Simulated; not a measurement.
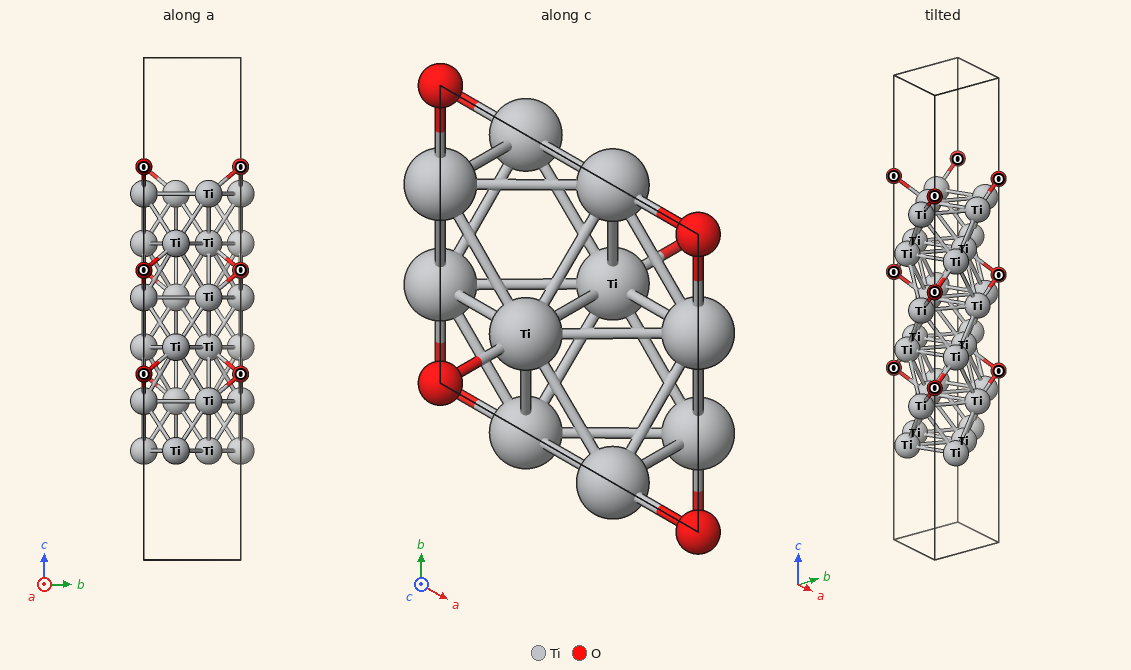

Ball-and-stick representation of a periodic structure, projected along the a axis, along the c axis and slightly off an axis. The simulation cell is drawn as a box.

Summary of the structure:

The material is Ti6O. The cell comprises 3 formula units: 18 Ti, 3 O. Numbers of contacts at bonding distance: Ti 9 to 13 (mean 11.8) and O 3 to 6 (mean 5.0).

The model was built from a structure based on an entry of the Crystallography Open Database, from which, or from its relaxed cell, a slab was cut. Earlier steps of the study may have refined or changed the cell and positions. A calculation with the program used it as input.

At this level of theory the cell isn't at rest (forces up to 2.9 eV/Å), so its distances can differ from those at equilibrium, the more so the softer the solid.

Run time: the PBE single point behind this (21 atoms in its input) took 27 s of wall time on 4 threads of Intel Xeon Platinum 8488C (Sapphire Rapids), with a peak memory of 2 GiB. The host was shared, and the program was a development build.
